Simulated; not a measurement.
Structure data:

```
Hf O
1.0
     4.02527    0.00000    0.00000
     0.00000    3.23178    0.00000
    -0.93732    0.00000    7.15234
Hf O
2 6
Cartesian
  0.5377 2.4238 4.7346
  2.5502 0.8079 2.4177
  3.2934 2.4238 1.2522
  -0.2054 0.8079 5.9002
  0.5374 0.8079 3.2524
  2.5506 2.4238 3.9000
  1.2862 0.8079 5.8999
  1.8018 2.4238 1.2524
```

**Say what kind of structure these coordinates give.**

It has the composition HfO$_{3}$. Space group: P2_1/m (No. 11). Lattice: primitive monoclinic. The cell comprises 2 formula units: 2 Hf, 6 O. Within bonding distance, the neighbour counts come to Hf 8 and O 3 to 4 (mean 3.3). Some metal-metal contacts may not be counted.

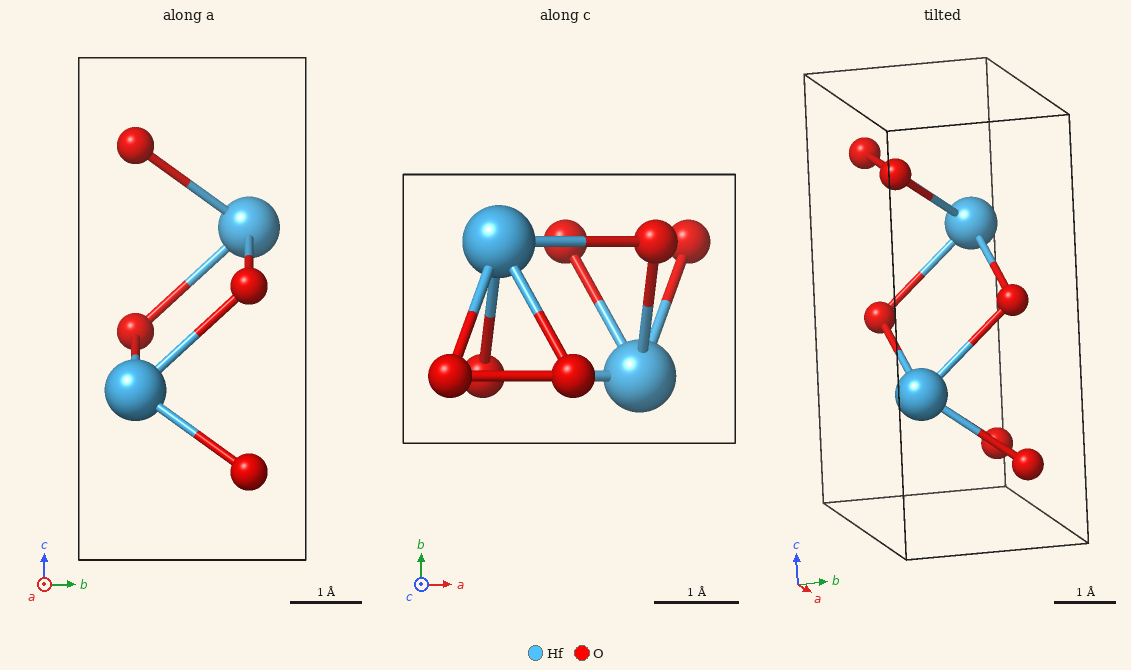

Structure drawing (ball-and-stick), viewed along the a axis, along the c axis and slightly off an axis. One conventional unit cell is outlined, and atoms on its boundary appear in each equivalent place. Colours: hafnium blue, oxygen red.

The cell started as a structure listed in the Materials Project, with elements exchanged, so it need not be a known form of the compound. A relaxation with DFT r2SCAN, scalar-relativistic, plane waves, PAW gave the geometry drawn.

Timing: the r2SCAN cell relaxation behind this (8 atoms in its input) took 1.8 min (wall time) on 2 threads of Intel Xeon at 2.5 GHz (Skylake/Cascade Lake), with a peak memory of 0.78 GiB. Launch command: `dft run input.yaml --threads 2 --pin off --max-ram 5120MiB --backend cpu --events-out ev --progress --plain --runs-dir out`. The host was shared with other jobs. The program was a development build.
